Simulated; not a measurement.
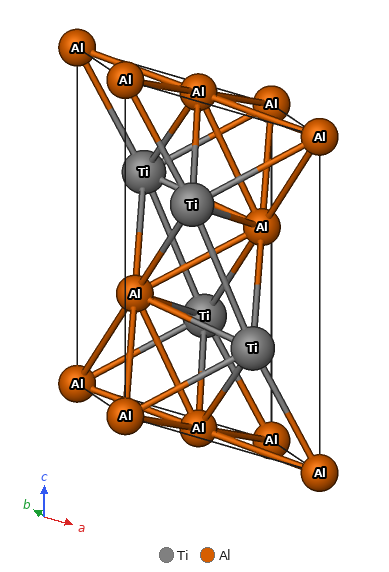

We look at a ball-and-stick model of the crystal slightly off an axis. One cell (the run's own, in a reduced setting) is outlined, and atoms on its boundary appear in each equivalent place.

```xyz
6
Lattice="3.9007 0.0000 0.0000 0.0000 0.0000 -3.9724 -1.9503 6.0263 0.0000" Properties=species:S:1:pos:R:3 pbc="T T T"
Ti    0.0000    4.1434    0.0000
Ti    1.9503    1.8828    0.0000
Al    0.0000    0.0000    0.0000
Al    0.0000    2.0839   -1.9862
Al    1.9503    3.9423   -1.9862
Al    1.9503    0.0000   -1.9862
```

Results below were computed with DFT PBEsol, scalar-relativistic, plane waves, PAW; the settings were a plane-wave cutoff of 420 eV, k-points about 0.17 Å⁻¹ apart, Gaussian smearing of 0.1 eV, no spin polarisation.

> What charge does Bader's analysis assign to each element?

Ti +0.69 e; Al -0.37 to -0.31 e.

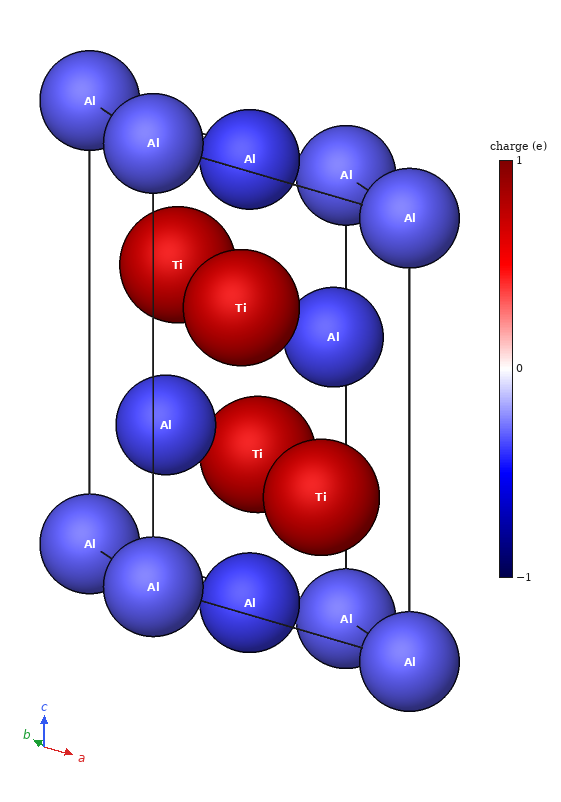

The atoms coloured by those charges.

The model was built from a structure as deposited in the Crystallography Open Database. Earlier steps of the study may have refined or changed the cell and positions. It was run through an electronic-structure code as a DFT input.

A run of the PBEsol single point behind this (6 atoms in its input) needed 2.5 min of wall time on one thread of AMD EPYC 7R43 (Zen 3), with a peak memory of 1.1 GiB. The command was `dft run input.yaml --threads 1 --pin off --max-ram 2560MiB --backend cpu --events-out ev --progress --plain --runs-dir out`. The host was shared, so the time is rough. The program was a development build.
